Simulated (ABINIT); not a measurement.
Geometry relaxation, with input and output: W

The run: geometry relaxation of W (Im-3m, 1 atom in the cell). Method and program: Kohn-Sham DFT of a periodic cell, PBE, JTH PAW PBE v2.0, no spin polarisation (ABINIT 10.8.3).

The structure derives from an entry of the Crystallography Open Database.

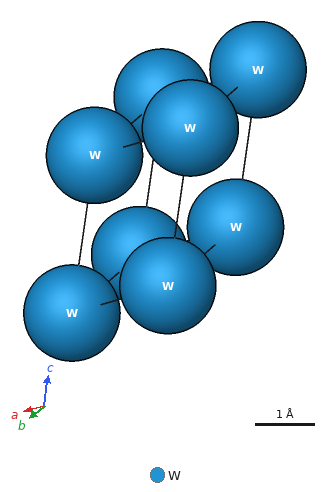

The input geometry (spheres-only view of the cell of the calculation, seen at an oblique angle). An atom can appear more than once, as a periodic image.

**Results in brief**

```tsv
quantity	value
outcome	converged
space group (tolerance 0.01 Å)	Im-3m (229)
electrons treated	14
free energy	−1878.4650 eV
Fermi energy	9.670 eV
gap on the k-point mesh	none (metallic)
pressure	5.01 GPa
final volume	15.91 Å³
largest force (length of the vector) at the end	under 0.001 eV/Å
final cell	a = 2.744 Å, b = 2.744 Å, c = 2.744 Å, α = 109.47°, β = 109.47°, γ = 109.47°
hardware	1 thread of Arm Neoverse V1, 24 GiB of memory available, shared host
wall time	27 s
peak memory	0.1 GiB
```

**Remarks**

Spin–orbit coupling is left out, which matters for W. The cell is under a pressure of 5.0 GPa at this level, so it is not at its volume of zero pressure.

**The input**
```
pp_dirpath "./"
pseudos "W.GGA_PBE-JTH.xml"

acell 5.1791760466 5.1791760466 5.1791760466
rprim
    -0.5773502692     0.5773502692     0.5773502692
     0.5773502692    -0.5773502692     0.5773502692
     0.5773502692     0.5773502692    -0.5773502692
ntypat 1
znucl 74
natom 1
typat 1
xcart
     0.0000000000     0.0000000000     0.0000000000 Angstrom
chkprim 0
chksymtnons 0
tolsym 1.0e-6

ecut 16.0
pawecutdg 32.0
pawxcdev 0
pawovlp -1

kptopt 1
ngkpt 12 12 12
nshiftk 1
shiftk 0.0 0.0 0.0

ixc 11

nband 11
occopt 3
tsmear 0.00183747

nstep 100
tolvrs 1.0e-9

iomode 3
prtwf 0
prtden 0
prteig 0
prtebands 0
enunit 1

ionmov 22
ntime 60
tolmxf 0.0002
optcell 2
dilatmx 1.08
ecutsm 0.5
strtarget 3*-1.699465e-04 3*0.0
```

Launch command:
```bash
abinit run.abi > log 2>&1
```

**Log**
```
.Version 10.8.3 of ABINIT
 Symmetries : space group Im -3 m (#229); Bravais cI (body-center cubic)
================================================================================
 Values of the parameters that define the memory need of the present run
     intxc =       0    ionmov =      22      iscf =      17    lmnmax =      18
     lnmax =       6     mgfft =      24  mpssoang =       3    mqgrid =    3001
     natom =       1  nloc_mem =       2    nspden =       1   nspinor =       1
    nsppol =       1      nsym =      48    n1xccc =       1    ntypat =       1
    occopt =       3   xclevel =       2
       mpw =         422          nfft =       13824          nkpt =          72
 PAW method is used; the additional fine FFT grid is defined by:
   mgfftf=        30    nfftf =     27000
================================================================================
================================================================================

--------------------------------------------------------------------------------
------------- Echo of variables that govern the present computation ------------
--------------------------------------------------------------------------------
 -outvars: echo values of preprocessed input variables --------
            acell      5.1791760466E+00  5.1791760466E+00  5.1791760466E+00 Bohr
              amu      1.83850000E+02
          chkprim           0
      chksymtnons           0
          dilatmx      1.08000000E+00
             ecut      1.60000000E+01 Hartree
           ecutsm      5.00000000E-01 Hartree
           enunit           1
           ionmov          22
                       outvar_i_n : Printing only first  50 k-points.
              ixc          11
                       outvar_i_n : Printing only first  50 k-points.
         kptrlatt       12    0    0      0   12    0      0    0   12
          kptrlen      6.21501126E+01
            natom           1
            nband          11
            ngfft          24      24      24
          ngfftdg          30      30      30
             nkpt          72
            nstep         100
             nsym          48
            ntime          60
           ntypat           1
                       prtocc : prtvol=0, do not print more k-points.
           occopt           3
          optcell           2
        pawecutdg      3.20000000E+01 Hartree
          pawovlp     -1.0000000000E+00
         pawxcdev           0
           prtden           0
        prtebands           0
           prteig           0
            prtwf           0
            rprim     -5.7735026920E-01  5.7735026920E-01  5.7735026920E-01
                       5.7735026920E-01 -5.7735026920E-01  5.7735026920E-01
                       5.7735026920E-01  5.7735026920E-01 -5.7735026920E-01
          spgroup         229
        strtarget     -1.69946500E-04 -1.69946500E-04 -1.69946500E-04
                       0.00000000E+00  0.00000000E+00  0.00000000E+00
           tolmxf      2.00000000E-04
           tolsym      1.00000000E-06
           tolvrs      1.00000000E-09
           tsmear      1.83747000E-03 Hartree
            typat      1
           useylm           1
                       outvars : Printing only first  50 k-points.
            znucl       74.00000

================================================================================

 chkinp: Checking input parameters for consistency.

================================================================================
== DATASET  1 ==================================================================

--- !DatasetInfo
iteration_state: {dtset: 1, }
dimensions: {natom: 1, nkpt: 72, mband: 11, nsppol: 1, nspinor: 1, nspden: 1, mpw: 422, }
cutoff_energies: {ecut:  16.0, pawecutdg:  32.0, }
electrons: {nelect:   1.40000000E+01, charge:   0.00000000E+00, occopt:   3.00000000E+00, tsmear:   1.83747000E-03, }
meta: {optdriver: 0, ionmov: 22, optcell: 2, iscf: 17, paral_kgb: 0, }
...

 Exchange-correlation functional for the present dataset will be:
  GGA: Perdew-Burke-Ernzerhof functional - ixc=11
  J.P.Perdew, K.Burke, M.Ernzerhof, PRL 77, 3865 (1996)

 Real(R)+Recip(G) space primitive vectors, cartesian coordinates (Bohr,Bohr^-1):
 R(1)= -2.9901987  2.9901987  2.9901987  G(1)=  0.0000000  0.1672130  0.1672130
 R(2)=  2.9901987 -2.9901987  2.9901987  G(2)=  0.1672130  0.0000000  0.1672130
 R(3)=  2.9901987  2.9901987 -2.9901987  G(3)=  0.1672130  0.1672130  0.0000000
 Unit cell volume ucvol=  1.0694491E+02 bohr^3
 Angles (23,13,12)=  1.09471221E+02  1.09471221E+02  1.09471221E+02 degrees

 Coarse grid specifications (used for wave-functions):

 getcut: wavevector=  0.0000  0.0000  0.0000  ngfft=  24  24  24
         ecut(hartree)=     18.662   => boxcut(ratio)=   2.38288

 getcut : COMMENT -
  Note that boxcut > 2.2 ; recall that boxcut=Gcut(box)/Gcut(sphere) = 2
  is sufficient for exact treatment of convolution.
  Such a large boxcut is a waste : you could raise ecut
  e.g. ecut=   26.491765 Hartrees makes boxcut=2

 Fine grid specifications (used for densities):

 getcut: wavevector=  0.0000  0.0000  0.0000  ngfft=  30  30  30
         ecut(hartree)=     37.325   => boxcut(ratio)=   2.10619

--- Pseudopotential description ------------------------------------------------
- pspini: atom type   1  psp file is ./W.GGA_PBE-JTH.xml
 Pseudopotential format is: paw10
 basis_size (lnmax)=  6 (lmn_size= 18), orbitals=   0   0   1   1   2   2
 Spheres core radius: rc_sph= 2.41188978
 Shapefunction is BESSEL type: shapef(r,l)=aa(1,l)*jl(q(1,l)*r)+aa(2,l)*jl(q(2,l)*r)
 Radius for shape functions =  2.10354610
 Compensation charge density is not taken into account in XC energy/potential

   6.59015510E+02                                ecore*ucvol(ha*bohr**3)
--------------------------------------------------------------------------------

================================================================================

=== [ionmov=22] Limited-memory Broyden-Fletcher-Goldfarb-Shanno method
================================================================================

--- Iteration: ( 1/60) Internal Cycle: (1/1)
--------------------------------------------------------------------------------

---SELF-CONSISTENT-FIELD CONVERGENCE--------------------------------------------

--- !BeginCycle
iteration_state: {dtset: 1, itime: 1, icycle: 1, }
solver: {iscf: 17, nstep: 100, nline: 4, wfoptalg: 10, }
tolerances: {tolvrs: 1.00E-09, }
...

     iter   Etot(hartree)      deltaE(h)  residm     nres2
 ETOT  1  -67.394820949118    -6.739E+01 1.381E+01 5.063E+00
 ETOT  2  -69.057302506423    -1.662E+00 9.324E-02 6.041E+00
 ETOT  3  -69.039700776376     1.760E-02 5.032E-02 1.893E+00
 ETOT  4  -69.031655038711     8.046E-03 3.241E-02 3.448E-02
 ETOT  5  -69.032589784215    -9.347E-04 4.153E-03 1.106E-01
 ETOT  6  -69.032213639818     3.761E-04 1.170E-03 6.165E-04
 ETOT  7  -69.032231323210    -1.768E-05 2.931E-04 1.660E-04
 ETOT  8  -69.032231792877    -4.697E-07 1.848E-04 1.549E-04
 ETOT  9  -69.032231403485     3.894E-07 3.707E-04 3.067E-05
 ETOT 10  -69.032231410122    -6.637E-09 4.906E-05 6.841E-06
 ETOT 11  -69.032231415878    -5.756E-09 5.911E-05 5.689E-06
 ETOT 12  -69.032231417253    -1.375E-09 1.052E-05 6.023E-06
 ETOT 13  -69.032231383636     3.362E-08 6.093E-06 5.332E-07
 ETOT 14  -69.032231385403    -1.767E-09 2.370E-06 1.089E-07
 ETOT 15  -69.032231385296     1.075E-10 3.075E-06 6.843E-08
 ETOT 16  -69.032231385195     1.004E-10 2.044E-06 4.422E-08
 ETOT 17  -69.032231385122     7.371E-11 2.459E-06 2.933E-08
 ETOT 18  -69.032231385031     9.059E-11 1.820E-06 1.275E-08
 ETOT 19  -69.032231384957     7.400E-11 1.859E-06 7.812E-11

 At SCF step   19       nres2   =  7.81E-11 < tolvrs=  1.00E-09 =>converged.

 Cartesian components of stress tensor (hartree/bohr^3)
  sigma(1 1)= -2.15500304E-04  sigma(3 2)=  0.00000000E+00
  sigma(2 2)= -2.15500304E-04  sigma(3 1)=  0.00000000E+00
  sigma(3 3)= -2.15500304E-04  sigma(2 1)=  0.00000000E+00

--- !ResultsGS
iteration_state: {dtset: 1, itime: 1, icycle: 1, }
comment   : Summary of ground state results
lattice_vectors:
- [ -2.9901987,   2.9901987,   2.9901987, ]
- [  2.9901987,  -2.9901987,   2.9901987, ]
- [  2.9901987,   2.9901987,  -2.9901987, ]
lattice_lengths: [   5.17918,    5.17918,    5.17918, ]
lattice_angles: [109.471, 109.471, 109.471, ] # degrees, (23, 13, 12)
lattice_volume:   1.0694491E+02
convergence: {deltae:  7.400E-11, res2:  7.812E-11, residm:  1.859E-06, diffor: null, }
etotal    :  -6.90322314E+01
entropy   :   0.00000000E+00
fermie    :   3.57412009E-01
cartesian_stress_tensor: # hartree/bohr^3
- [ -2.15500304E-04,   0.00000000E+00,   0.00000000E+00, ]
- [  0.00000000E+00,  -2.15500304E-04,   0.00000000E+00, ]
- [  0.00000000E+00,   0.00000000E+00,  -2.15500304E-04, ]
pressure_GPa:   6.3402E+00
xred      :
- [  0.0000E+00,   0.0000E+00,   0.0000E+00,  W]
cartesian_forces: # hartree/bohr
- [ -0.00000000E+00,  -0.00000000E+00,  -0.00000000E+00, ]
force_length_stats: {min:   0.00000000E+00, max:   0.00000000E+00, mean:   0.00000000E+00, }
...

 Integrated electronic density in atomic spheres:
 ------------------------------------------------
 Atom  Sphere_radius  Integrated_density
    1        2.41189         11.75061623

---OUTPUT-----------------------------------------------------------------------

 Cartesian coordinates (xcart) [bohr]
  0.00000000000000E+00  0.00000000000000E+00  0.00000000000000E+00
 Reduced coordinates (xred)
  0.00000000000000E+00  0.00000000000000E+00  0.00000000000000E+00
 Cartesian forces (fcart) [Ha/bohr]; max,rms= 0.00000E+00 0.00000E+00 (free atoms)
 -0.00000000000000E+00 -0.00000000000000E+00 -0.00000000000000E+00
 Gradient of E wrt nuclear positions in reduced coordinates (gred)
 -0.00000000000000E+00 -0.00000000000000E+00 -0.00000000000000E+00
 Scale of Primitive Cell (acell) [bohr]
  5.17917604660000E+00  5.17917604660000E+00  5.17917604660000E+00
 Real space primitive translations (rprimd) [bohr]
 -2.99019868473870E+00  2.99019868473870E+00  2.99019868473870E+00
  2.99019868473870E+00 -2.99019868473870E+00  2.99019868473870E+00
  2.99019868473870E+00  2.99019868473870E+00 -2.99019868473870E+00
 Unitary Cell Volume (ucvol) [Bohr^3]=  1.06944912553606E+02
 Angles (23,13,12)= [degrees]
  1.09471220634491E+02  1.09471220634491E+02  1.09471220634491E+02
 Lengths [Bohr]
  5.17917604669306E+00  5.17917604669306E+00  5.17917604669306E+00
 Stress tensor in cartesian coordinates (strten) [Ha/bohr^3]
 -2.15500304054130E-04  0.00000000000000E+00  0.00000000000000E+00
  0.00000000000000E+00 -2.15500304054109E-04  0.00000000000000E+00
  0.00000000000000E+00  0.00000000000000E+00 -2.15500304054130E-04
 Total energy (etotal) [Ha]= -6.90322313849571E+01

--- Iteration: ( 2/60) Internal Cycle: (1/1)
--------------------------------------------------------------------------------

---SELF-CONSISTENT-FIELD CONVERGENCE--------------------------------------------

--- !BeginCycle
iteration_state: {dtset: 1, itime: 2, icycle: 1, }
solver: {iscf: 17, nstep: 100, nline: 4, wfoptalg: 10, }
tolerances: {tolvrs: 1.00E-09, }
...

     iter   Etot(hartree)      deltaE(h)  residm     nres2
 ETOT  1  -69.032380316015    -6.903E+01 5.593E-04 2.552E-02
 ETOT  2  -69.032312034378     6.828E-05 1.104E-05 3.134E-04
 ETOT  3  -69.032316042485    -4.008E-06 9.451E-07 6.663E-05
 ETOT  4  -69.032316485057    -4.426E-07 1.638E-06 1.050E-07
 ETOT  5  -69.032316489497    -4.440E-09 6.089E-07 3.282E-09
 ETOT  6  -69.032316489693    -1.962E-10 1.238E-06 2.449E-09
 ETOT  7  -69.032316489683     1.059E-11 4.483E-07 1.010E-10

 At SCF step    7       nres2   =  1.01E-10 < tolvrs=  1.00E-09 =>converged.

 Cartesian components of stress tensor (hartree/bohr^3)
  sigma(1 1)= -1.70300101E-04  sigma(3 2)=  0.00000000E+00
  sigma(2 2)= -1.70300101E-04  sigma(3 1)=  0.00000000E+00
  sigma(3 3)= -1.70300101E-04  sigma(2 1)=  0.00000000E+00

--- !ResultsGS
iteration_state: {dtset: 1, itime: 2, icycle: 1, }
comment   : Summary of ground state results
lattice_vectors:
- [ -2.9942851,   2.9942851,   2.9942851, ]
- [  2.9942851,  -2.9942851,   2.9942851, ]
- [  2.9942851,   2.9942851,  -2.9942851, ]
lattice_lengths: [   5.18625,    5.18625,    5.18625, ]
lattice_angles: [109.471, 109.471, 109.471, ] # degrees, (23, 13, 12)
lattice_volume:   1.0738397E+02
convergence: {deltae:  1.059E-11, res2:  1.010E-10, residm:  4.483E-07, diffor: null, }
etotal    :  -6.90323165E+01
entropy   :   0.00000000E+00
fermie    :   3.55371748E-01
cartesian_stress_tensor: # hartree/bohr^3
- [ -1.70300101E-04,   0.00000000E+00,   0.00000000E+00, ]
- [  0.00000000E+00,  -1.70300101E-04,   0.00000000E+00, ]
- [  0.00000000E+00,   0.00000000E+00,  -1.70300101E-04, ]
pressure_GPa:   5.0104E+00
xred      :
- [  0.0000E+00,   0.0000E+00,   0.0000E+00,  W]
cartesian_forces: # hartree/bohr
- [ -0.00000000E+00,  -0.00000000E+00,  -0.00000000E+00, ]
force_length_stats: {min:   0.00000000E+00, max:   0.00000000E+00, mean:   0.00000000E+00, }
...

 Integrated electronic density in atomic spheres:
 ------------------------------------------------
 Atom  Sphere_radius  Integrated_density
    1        2.41189         11.71441827

---OUTPUT-----------------------------------------------------------------------

 Cartesian coordinates (xcart) [bohr]
  0.00000000000000E+00  0.00000000000000E+00  0.00000000000000E+00
 Reduced coordinates (xred)
  0.00000000000000E+00  0.00000000000000E+00  0.00000000000000E+00
 Cartesian forces (fcart) [Ha/bohr]; max,rms= 0.00000E+00 0.00000E+00 (free atoms)
 -0.00000000000000E+00 -0.00000000000000E+00 -0.00000000000000E+00
 Gradient of E wrt nuclear positions in reduced coordinates (gred)
 -0.00000000000000E+00 -0.00000000000000E+00 -0.00000000000000E+00
 Scale of Primitive Cell (acell) [bohr]
  5.18625398181684E+00  5.18625398181684E+00  5.18625398181684E+00
 Real space primitive translations (rprimd) [bohr]
 -2.99428513248772E+00  2.99428513248772E+00  2.99428513248772E+00
  2.99428513248772E+00 -2.99428513248772E+00  2.99428513248772E+00
  2.99428513248772E+00  2.99428513248772E+00 -2.99428513248772E+00
 Unitary Cell Volume (ucvol) [Bohr^3]=  1.07383969311675E+02
 Angles (23,13,12)= [degrees]
  1.09471220634491E+02  1.09471220634491E+02  1.09471220634491E+02
 Lengths [Bohr]
  5.18625398181684E+00  5.18625398181684E+00  5.18625398181684E+00
 Stress tensor in cartesian coordinates (strten) [Ha/bohr^3]
 -1.70300100720722E-04  0.00000000000000E+00  0.00000000000000E+00
  0.00000000000000E+00 -1.70300100720701E-04  0.00000000000000E+00
  0.00000000000000E+00  0.00000000000000E+00 -1.70300100720729E-04
 Total energy (etotal) [Ha]= -6.90323164896829E+01

 Difference of energy with previous step (new-old):
           Absolute (Ha)=-8.51047E-05
           Relative     =-1.23283E-06

 At Broyd/MD step   2, gradients are converged :
  max grad (force/stress) = 3.5360E-05 < tolmxf= 2.0000E-04 ha/bohr (free atoms)

================================================================================

 ----iterations are completed or convergence reached----

 Mean square residual over all n,k,spin=   57.145E-11; max=  44.835E-08
 reduced coordinates (array xred) for    1 atoms
       0.000000000000      0.000000000000      0.000000000000
 rms dE/dt=  0.0000E+00; max dE/dt=  0.0000E+00; dE/dt below (all hartree)
    1       0.000000000000      0.000000000000      0.000000000000

 cartesian coordinates (angstrom) at end:
    1      0.00000000000000     0.00000000000000     0.00000000000000

 cartesian forces (hartree/bohr) at end:
    1     -0.00000000000000    -0.00000000000000    -0.00000000000000
 frms,max,avg= 0.0000000E+00 0.0000000E+00   0.000E+00  0.000E+00  0.000E+00 h/b

 cartesian forces (eV/Angstrom) at end:
    1     -0.00000000000000    -0.00000000000000    -0.00000000000000
 frms,max,avg= 0.0000000E+00 0.0000000E+00   0.000E+00  0.000E+00  0.000E+00 e/A
 length scales=  5.186253981817  5.186253981817  5.186253981817 bohr
              =  2.744447415271  2.744447415271  2.744447415271 angstroms
 Fermi (or HOMO) energy (eV) =   9.67016   Average Vxc (eV)= -13.27233
 Eigenvalues (   eV  ) for nkpt=  72  k points:
 kpt#   1, nband= 11, wtk=  0.00058, kpt=  0.0000  0.0000  0.0000 (reduced coord)
 -64.45727  -28.01621  -28.01621  -28.01621    0.13115    8.53757    8.53757    8.53757
  12.00868   12.00868   24.55727
 prteigrs : prtvol=0 or 1, do not print more k-points.

--- !EnergyTerms
iteration_state     : {dtset: 1, itime: 2, icycle: 1, }
comment             : Components of total free energy in Hartree
kinetic             :  6.77463867644298E+00
hartree             :  1.00243870151743E+01
xc                  : -7.66168217476194E+00
Ewald energy        : -5.95542612462479E+01
psp_core            :  6.13700084367717E+00
local_psp           : -2.82131351326905E+01
PAW spherical_terms :  3.46089716403444E+00
internal            : -6.90321548543715E+01
'-kT*entropy'       : -1.71026536467338E-04
total_energy        : -6.90323258809079E+01
total_energy_eV     : -1.87846528300382E+03
...

--- !EnergyTermsDC
iteration_state     : {dtset: 1, itime: 2, icycle: 1, }
comment             : '"Double-counting" decomposition of free energy'
band_energy         : -9.62704711532208E+00
Ewald energy        : -5.95542612462479E+01
psp_core            :  6.13700084367717E+00
xc_dc               : -1.34413085990710E+01
PAW spherical_terms :  7.45347065381744E+00
internal            : -6.90321454631464E+01
'-kT*entropy'       : -1.71026536467338E-04
total_energy_dc     : -6.90323164896829E+01
total_energy_dc_eV  : -1.87846502745556E+03
...

--- !EnergyTermsWithPAWCore
iteration_state     : {dtset: 1, itime: 2, icycle: 1, }
comment             : 'Components of total free energy, including PAW core contributions'
Total energy        : -1.61429316472910E+04
Total energy DC     : -1.61429316378998E+04
Total energy (eV)   : -4.39271548196906E+05
Total energy DC (eV): -4.39271547941358E+05
...

 Cartesian components of stress tensor (hartree/bohr^3)
  sigma(1 1)= -1.70300101E-04  sigma(3 2)=  0.00000000E+00
  sigma(2 2)= -1.70300101E-04  sigma(3 1)=  0.00000000E+00
  sigma(3 3)= -1.70300101E-04  sigma(2 1)=  0.00000000E+00

-Cartesian components of stress tensor (GPa)         [Pressure=  5.0104E+00 GPa]
- sigma(1 1)= -5.01040195E+00  sigma(3 2)=  0.00000000E+00
- sigma(2 2)= -5.01040195E+00  sigma(3 1)=  0.00000000E+00
- sigma(3 3)= -5.01040195E+00  sigma(2 1)=  0.00000000E+00

== END DATASET(S) ==============================================================
================================================================================

 -outvars: echo values of variables after computation  --------
            acell      5.1862539818E+00  5.1862539818E+00  5.1862539818E+00 Bohr
           etotal     -6.9032316490E+01
            fcart     -0.0000000000E+00 -0.0000000000E+00 -0.0000000000E+00
            rprim     -5.7735026919E-01  5.7735026919E-01  5.7735026919E-01
                       5.7735026919E-01 -5.7735026919E-01  5.7735026919E-01
                       5.7735026919E-01  5.7735026919E-01 -5.7735026919E-01
           strten     -1.7030010072E-04 -1.7030010072E-04 -1.7030010072E-04
                       0.0000000000E+00  0.0000000000E+00  0.0000000000E+00
 Calculation completed.
```

**Trajectory as extended XYZ (Å, eV, eV/Å), 2 frames, from step=0 to step=1**
```
1
Lattice="-1.5823 1.5823 1.5823 1.5823 -1.5823 1.5823 1.5823 1.5823 -1.5823" Properties=species:S:1:pos:R:3:forces:R:3 step=0 energy=-1878.46271
W     0.0000    0.0000    0.0000    0.0000   0.0000   0.0000
1
Lattice="-1.5845 1.5845 1.5845 1.5845 -1.5845 1.5845 1.5845 1.5845 -1.5845" Properties=species:S:1:pos:R:3:forces:R:3 step=1 energy=-1878.46503
W     0.0000    0.0000    0.0000    0.0000   0.0000   0.0000
```
